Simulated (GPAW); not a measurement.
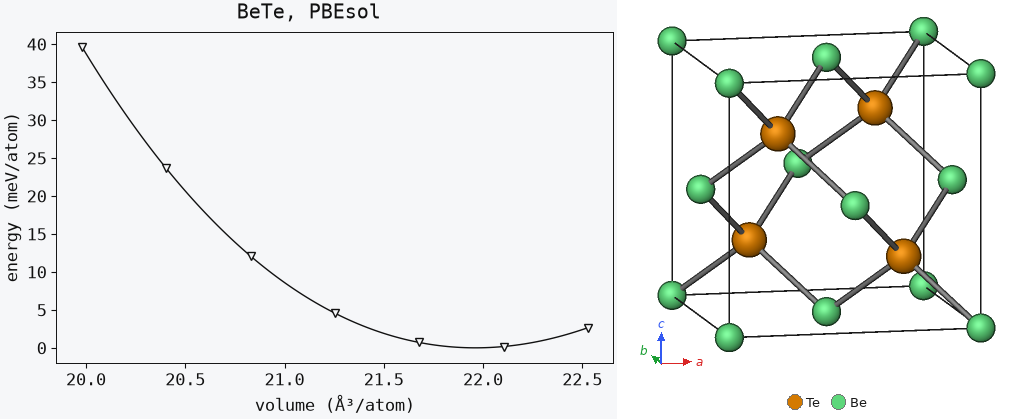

Plotted: energy against volume for BeTe, space group F-43m (No. 216). The conventional cell is drawn beside the plot.

The given structure:
```yaml
crystal:
  lattice:
    - [0.00000, 2.77000, 2.77000]
    - [2.77000, 0.00000, 2.77000]
    - [2.77000, 2.77000, 0.00000]
  atoms:
    - { symbol: Te, position: [0.25000, 0.25000, 0.25000] }
    - { symbol: Be, position: [0.00000, 0.00000, 0.00000] }
```

Method: PAW DFT in plane waves, on a grid or in atomic orbitals, no spin polarisation; energies at scaled volumes of the given cell, shape and fractions fixed, counted from the fit's minimum, third-order Birch-Murnaghan fit (GPAW 26.7.0). Level: PBEsol.

k mesh 8×8×8; occupations Fermi–Dirac; smearing width 0.05 eV; potentials PAW data sets made by gpaw setup for the functional; wave cutoff 800 eV; program settings basis pw.

This calculation gives: equilibrium volume 21.96 Å³/atom and bulk modulus 60.7 GPa.

Now Be is replaced by Mg on all its sites, which gives MgTe in the same structure. The second calculation uses k mesh 7×7×7. How do these quantities change?

The equilibrium volume rises from 21.96 to 33.36 Å³/atom (+52 %) and the bulk modulus falls from 60.7 to 36.4 GPa (−40 %).

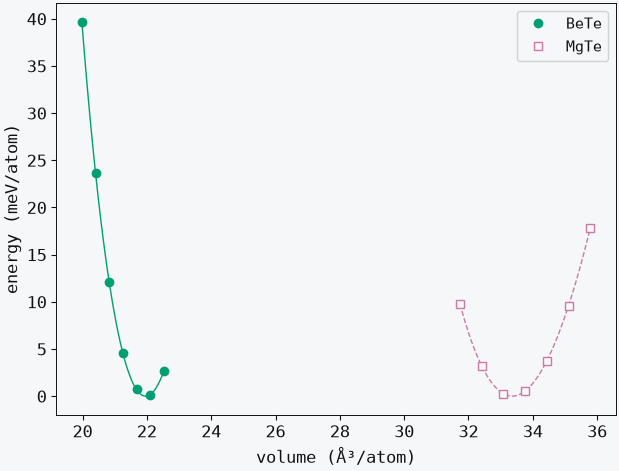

The two results together.

V0 and the bulk modulus come from third-order Birch–Murnaghan fits.

Of two timed runs behind this (PBEsol equation of state; inputs of 2 atoms), the shorter took 48 s of wall time and the longer 65 s, on one thread of AMD EPYC 9R45 (Zen 5) or Intel Xeon Platinum 8488C (Sapphire Rapids). The hosts were shared with other jobs.
